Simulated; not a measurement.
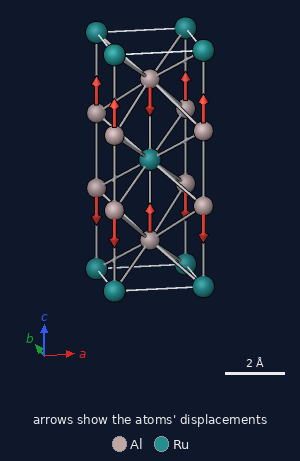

Phonons of crystalline Al$_{2}$Ru, space group I4/mmm (No. 139), at the zone centre. The optical levels lie at 254, 265 (×2), 333 (×2), 449 cm⁻¹. One mode is drawn. The red arrows are the displacements of the atoms (eigenvector over the root of the mass), of arbitrary overall length and sign. A ball-and-stick model of the conventional cell (2 times the calculation's cell), seen slightly off an axis. Lengths and directions refer to the drawn axes.

All numbers below come from DFT LDA, scalar-relativistic, plane waves, PAW. (plane-wave cutoff 420 eV; k-point mesh 18 × 18 × 18; occupations fermi dirac; smearing width 0.15 eV; no spin polarisation)

The frequencies depend somewhat on the k-mesh and the smearing.

> To which level does it belong?

The level at 449 cm⁻¹. This is the A₁g mode, the highest optical level, Raman-active by symmetry. The Ru atoms stay at rest; all motion is along c; atoms of one kind move against one another, with no net shift of their sublattice.

Time and hardware: a run of the LDA phonon calculation behind this needed 87 s of wall time on one thread of AMD EPYC 9R45 (Zen 5), with a peak memory of 1.7 GiB. The host was shared, so the time is rough. The program was a development build.
